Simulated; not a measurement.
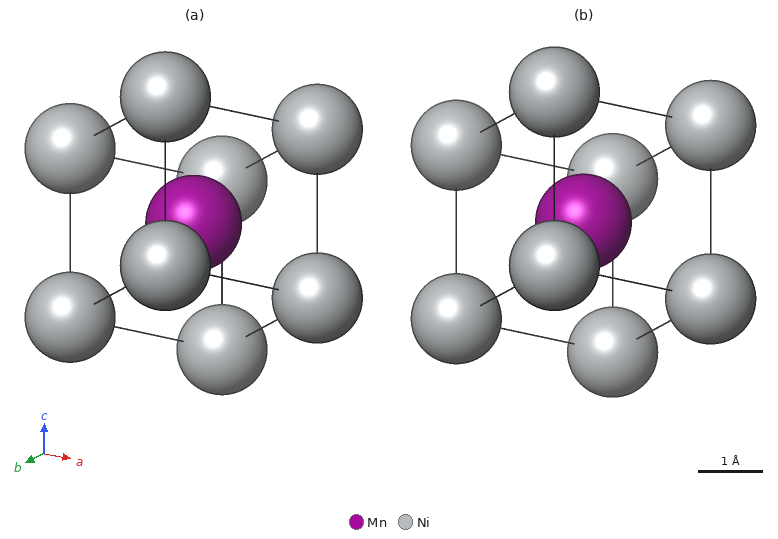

The structure of a crystal of MnNi (a generated structure, set up in Pm-3m) (coarse preliminary run) before (left) and after (right) a relaxation, at one scale.

A spheres-only model of the cell of the calculation, seen from a free direction.

Case: Ti → Mn on all its sites, cell and atoms relaxed.

Theory: DFT r2SCAN, scalar-relativistic, plane waves, PAW.

Input file:
```yaml
crystal:
  lattice:
    - [2.8374855179, 0.0, 0.0]
    - [0.0, 2.8374855179, 0.0]
    - [0.0, 0.0, 2.8374855179]
  atoms:
    - { symbol: Mn, position: [0.5, 0.5, 0.5], spin: 4.03 }
    - { symbol: Ni, position: [0.0, 0.0, 0.0], spin: 1.14 }
basis:
  ecutwfc: 500
kpoints:
  mp_grid: { grid: [8, 8, 8] }
hamiltonian:
  xc: r2scan
scf:
  occupations: { method: gaussian, width: 0.1 }
output:
  forces: true
  stress: true
  eigenvalues: true
  populations: true
magnetization:
  spin_polarized: true
relax:
  adjacent_minimum: "off"
  f_tol: 0.05
  max_steps: 60
  cell: { stress_tol: 0.5 }
```

Command:
```bash
dft run input.yaml --threads 1 --pin off --max-ram 2560MiB --backend cpu --events-out ev --progress --plain --runs-dir out
```

Q: What changed between the two?

A: The energy falls by 96.1 meV per cell of the calculation in 3 accepted moves (4 points after the start). All forces vanish by symmetry, so only the cell relaxes. Pressure: 16.65 GPa at the start and 0.08 GPa at the end. At 1 point the geometry stayed and the basis and grid were re-selected for the new cell (energy shift of 2.4 meV per cell of the calculation at most each time). The atoms keep their places relative to the cell (all moves are under 0.005 Å). The volume changes by +8.9 %, with a = b = c 2.837 → 2.919 Å (+2.9 %). Some distances before and after: Mn1–Ni2 2.457 → 2.528 Å. The space group stays Pm-3m (No. 221).

Run time: the r2SCAN cell relaxation behind this (2 atoms in its input) took 75 s of wall time on one thread of Intel Xeon Platinum 8259CL (Skylake/Cascade Lake), with a peak memory of 0.47 GiB. The host was shared, so the time is rough. The program was a development build.
